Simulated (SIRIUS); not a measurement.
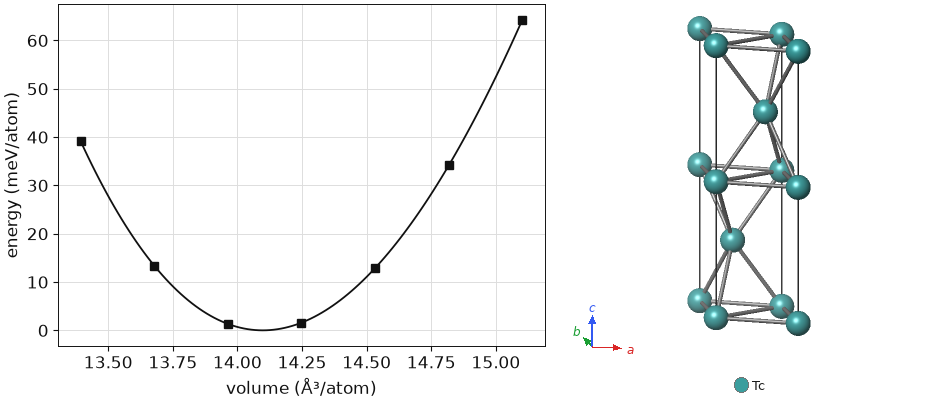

The picture above shows the energy against volume for Tc, space group P6_3/mmc (No. 194). The conventional cell is drawn beside the plot.

Structure:
```
Tc
1.0
     2.73936    0.00000    0.00000
    -1.36968    2.37235    0.00000
     0.00000    0.00000    8.76968
Tc
4
Direct
  0.66667 0.33333 0.75000
  0.00000 0.00000 0.50000
  0.33333 0.66667 0.25000
  0.00000 0.00000 0.00000
```

How it was computed, with SIRIUS 7.12.0: all-electron LAPW DFT, no spin polarisation; energies at scaled volumes of the given cell, shape and fractions fixed, counted from the fit's minimum, third-order Birch-Murnaghan fit. Level: WC.

k mesh 11×11×3; occupations Fermi–Dirac; smearing width 0.05 eV; potentials all electron FP LAPW; program settings basis apw+lo standard, gk cutoff 3.58 1/bohr, pw cutoff 20 1/bohr.

What equilibrium volume and bulk modulus follow from the curve?

A third-order Birch–Murnaghan fit gives V0 = 14.10 Å³/atom, B0 = 325 GPa and B′ = 4.3.

Limits of the calculation: the atomic fractions, and in a volume scan the shape, are frozen while scaling, which makes layered, chain and framework solids too stiff.

Cost: the WC equation of state behind this (4 atoms in its input) took 17 min on one thread of Arm Neoverse V1. The host was shared with other jobs.
